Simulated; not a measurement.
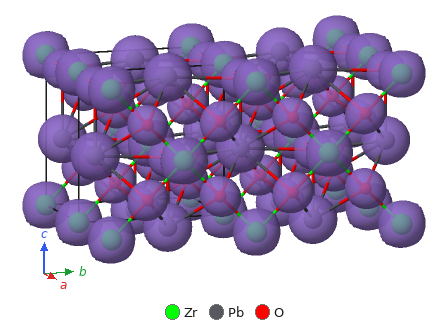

ZrPbO3. Isosurface of the valence pseudo-density at 0.8 e/Å³ (purple), seen slightly off an axis. Sticks mark near contacts.

Space group Amm2; a structure from a database of computed crystals, not necessarily the ambient phase; changed on purpose from its base cell (atom 3 (O) moved by (-0.150, -0.150) A along y and z); not relaxed (largest force 0.5 eV/Å); computed pressure about −8 GPa in this cell.

Method: DFT PBEsol, scalar-relativistic, plane waves, PAW.

Core electrons are frozen (PAW), and the valence fields are smoothed inside the atomic spheres.

Q: What does this surface tell about the bonding?

A: At this value the density breaks into separate islands; it holds about 70 % of the electrons treated as valence (semicore included). It bridges none of the near contacts. It is pinched off along the sampled Zr–O (2.10 Å), Pb–O (2.76 Å) and Pb–O (2.98 Å) contacts. On the grid the lowest density along these lines, outside the cores, is 0.65 e/Å³ (Zr–O, 2.10 Å), 0.18 e/Å³ (Pb–O, 2.76 Å) and 0.13 e/Å³ (Pb–O, 2.98 Å).

Q: Does the calculation give a band gap?

A: It is gapped, with a Kohn–Sham gap of 2.2 eV on the k-point mesh (the band edges may lie off the mesh, which would make the gap smaller).

Time and hardware: the PBEsol single point behind this (5 atoms in its input) took 10 s (wall time) on one thread of Intel Xeon at 2.7 GHz, with a peak memory of 0.4 GiB. Command: `dft run input.yaml --threads 1 --pin off --max-ram 2560MiB --backend cpu --events-out ev --progress --plain --runs-dir out`. The host was shared, so the time is rough. The program was a development build.
